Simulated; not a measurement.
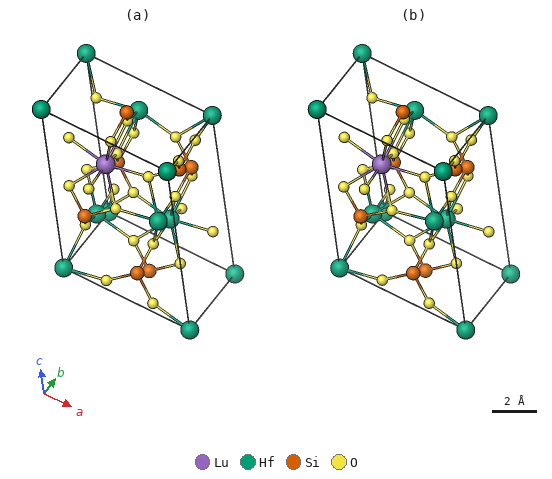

The structure of a defect cell of composition LuHf₅Si₆O₂₄ before (left) and after (right) a relaxation, at one scale.

The picture is a ball-and-stick view of the cell of the calculation, seen from a free direction.

All numbers below come from an electronic-structure code, DFT PBEsol, scalar-relativistic, plane waves, PAW. Set-up: plane-wave cutoff 420 eV; k-point mesh 2 × 2 × 2; occupations gaussian; smearing width 0.02 eV; collinear spin; atoms relaxed in a fixed cell; force threshold 0.03 eV/Å; at most 40 steps.

Describe what moved and what it gained.

Answer. Over 4 geometry steps the energy falls by 0.288 eV per cell of the calculation. Largest force component: 1.4 eV/Å at the start, 0.0071 eV/Å at the end. The largest moves, 0.091 Å, are those of O atoms. Largest moves by element: O 0.091 Å, Si 0.020 Å, Hf 0.004 Å. Lu stays in place. The lattice vectors keep their values. Among the contacts that change: Lu–O 2.254 → 2.345 Å, Lu–O 2.114 → 2.144 Å, Hf–O 2.254 → 2.275 Å, Hf–O 2.254 → 2.234 Å. Bond angles that change, for instance: O–Si–O 96.5° → 101.7°, Hf–O–Si 149.3° → 154.5°, Lu–O–Hf 111.6° → 108.7°.

Limits of the set-up: the k-point mesh is coarse for a cell with partly filled bands; the periodic images lie only 6.6 Å apart, so the values are limited by the cell's size.

Run time: the PBEsol relaxation behind this (36 atoms in its input) took 86 s of wall time on 8 threads of Arm Neoverse V1, with a peak memory of 2.5 GiB. Command: `dft run input.yaml --threads 8 --pin off --max-ram 16384MiB --backend cpu --events-out ev --progress --plain --runs-dir out`. The host was shared, and the program was a development build.
